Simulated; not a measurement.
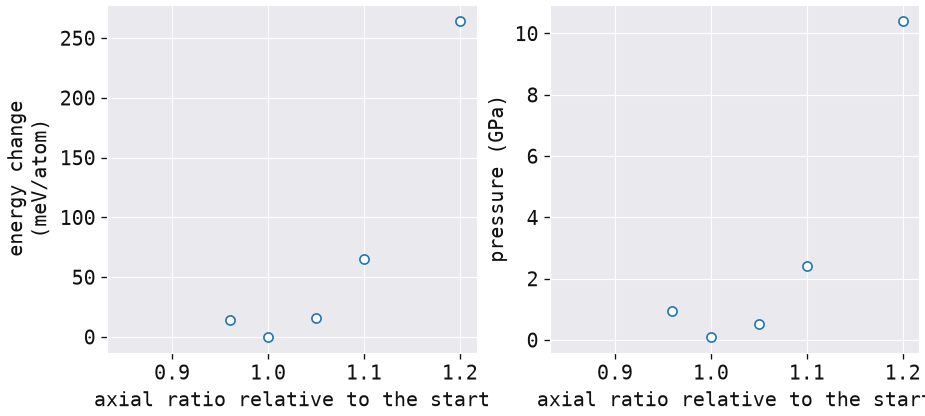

Plotted: energy change and pressure against relative axial ratio for Rh, space group P6_3/mmc (No. 194).

The given structure:
```yaml
crystal:
  lattice:
    - [2.70364, 0.00000, 0.00000]
    - [-1.35182, 2.34142, 0.00000]
    - [0.00000, 0.00000, 4.34862]
  atoms:
    - { symbol: Rh, position: [0.66667, 0.33333, 0.75000] }
    - { symbol: Rh, position: [0.33333, 0.66667, 0.25000] }
```

Computed with an electronic-structure code: deformation of a crystal at fixed volume, lengths along the axis scaled against those across it, fractional coordinates fixed, by plane-wave density functional theory with PAW datasets, free energies less that of the undisturbed cell, pressure positive in compression; scalar-relativistic. Level: r2SCAN, no spin polarisation.

wave cutoff 500 eV; k mesh 30×30×16; occupations Gaussian; smearing width 0.15 eV; k shift (0, 0, 0) (mesh steps); start relaxed; path axial; axis direction (0, 0, 1) (Cartesian unit vector).

The points at relative axial ratio 0.85 and 0.92 are left out of the plot. What values does the calculation give there?

| axial ratio relative to the start | energy change (meV/atom) | pressure (GPa) |
| --- | --- | --- |
| 0.85 | 187 | 8.5 |
| 0.92 | 54 | 2.8 |

Keep in mind: the atomic fractions, and in a volume scan the shape, are frozen while scaling, which makes layered, chain and framework solids too stiff.

Time and hardware: 7 of the runs behind this (r2SCAN single point; inputs of 2 atoms) took 49 to 80 s of wall time each (median 56 s), on one thread of Intel Xeon Platinum 8259CL (Skylake/Cascade Lake). Launch command: `dft run input.yaml --threads 1 --pin off --max-ram 2560MiB --backend cpu --events-out ev --progress --plain --runs-dir out`. The hosts were shared, so the times are rough. The program was a development build.
